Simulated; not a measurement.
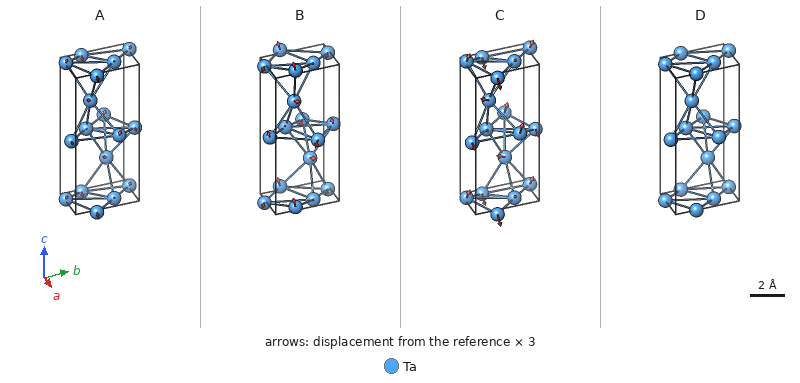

Energy scan for solid Ta (P6_322), in which a normal mode at the zone centre (one arbitrary combination within a set of 2 degenerate modes) is frozen in with the cell fixed, the amplitude being the largest displacement of an atom. Style: ball-and-stick. Shown: the cell of the calculation, slightly off an axis. Red arrows: displacements from the reference.

Level of theory: DFT PBEsol, scalar-relativistic, plane waves, PAW. Set-up: plane-wave cutoff 420 eV; k-point mesh 12 × 12 × 6; occupations gaussian; smearing width 0.15 eV; no spin polarisation. Energies (free energies at the smearing named) are counted from the relaxed crystal.

Q: Order these geometries by energy, lowest first.

A: Lowest first: C (the amplitude −0.26 Å, −612 meV/cell), B (the amplitude 0.195 Å, −354 meV/cell), A (the amplitude −0.13 Å, −160 meV/cell), D (the amplitude 0.00 Å, 0 meV/cell). Over the whole scan: the harmonic wavenumber of the mode is 79i cm⁻¹, so the reference is unstable against it. The lowest computed point lies at the amplitude −0.26 Å (−612 meV/cell). A local maximum lies at 0.00 Å (0 meV/cell). The energy is still falling at the end of the range, so the minimum along this coordinate lies there or beyond. At the ends of the scan the energy is −612 meV/cell (−0.26 Å) and −354 meV/cell (0.195 Å). The reference isn't the lowest point: the distortion gains at least 612 meV/cell.

Wall times, where recorded: PBEsol single point (5 runs, 8 atoms), 21 s to 2.2 min each; PBEsol phonon run, 5.9 min. They ran on 2 threads of Intel Xeon 6975P-C (Granite Rapids). Launch command: `dft run input.yaml --threads 2 --pin off --max-ram 5120MiB --backend cpu --events-out ev --progress --plain --runs-dir out`. The times give a sense of scale, and aren't a controlled comparison. The hosts were shared, and the program was a development build.
